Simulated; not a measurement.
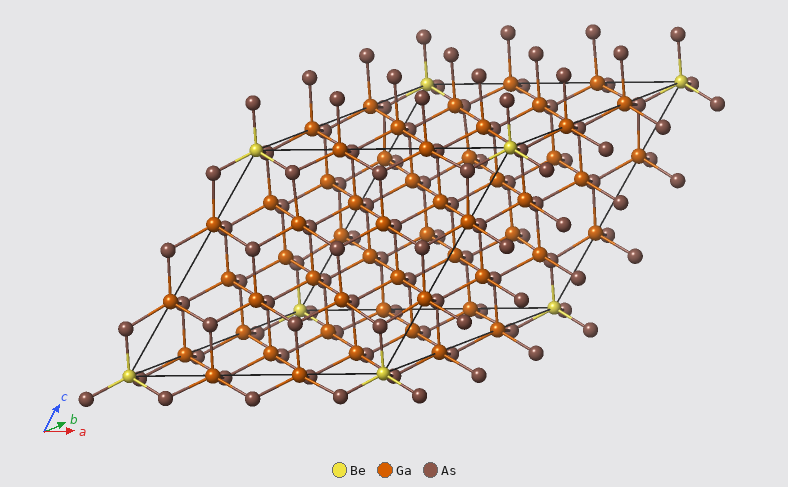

Shown here is a ball-and-stick view of the crystal, taken from a general direction. Lines trace the edges of the simulation cell. Some atoms of the next cells are drawn as well. Cell: a = 11.887 Å, b = 11.887 Å, c = 11.887 Å, α = 60.00°, β = 60.00°, γ = 60.00°.

In words:

- The stoichiometry is BeGa26As27.
- Cell content 1 Be, 26 Ga, 27 As; Z = 1.
- Each Be atom has four As in a tetrahedral arrangement at about 2.3 Å around it. About every Ga there are four As in a tetrahedral arrangement at about 2.4 Å.
- The bonds build a three-dimensional framework.

Provenance: a structure listed in the Materials Project, repeated into a supercell with a point defect put in. The atoms were relaxed in a fixed cell with the program, DFT LDA, scalar-relativistic, plane waves, PAW.

Run time: the LDA relaxation behind this (54 atoms in its input) took 18 min of wall time on 8 threads of Intel Xeon at 2.5 GHz (Skylake/Cascade Lake), with a peak memory of 15 GiB. The host was shared, so the time is rough. The program was a development build.
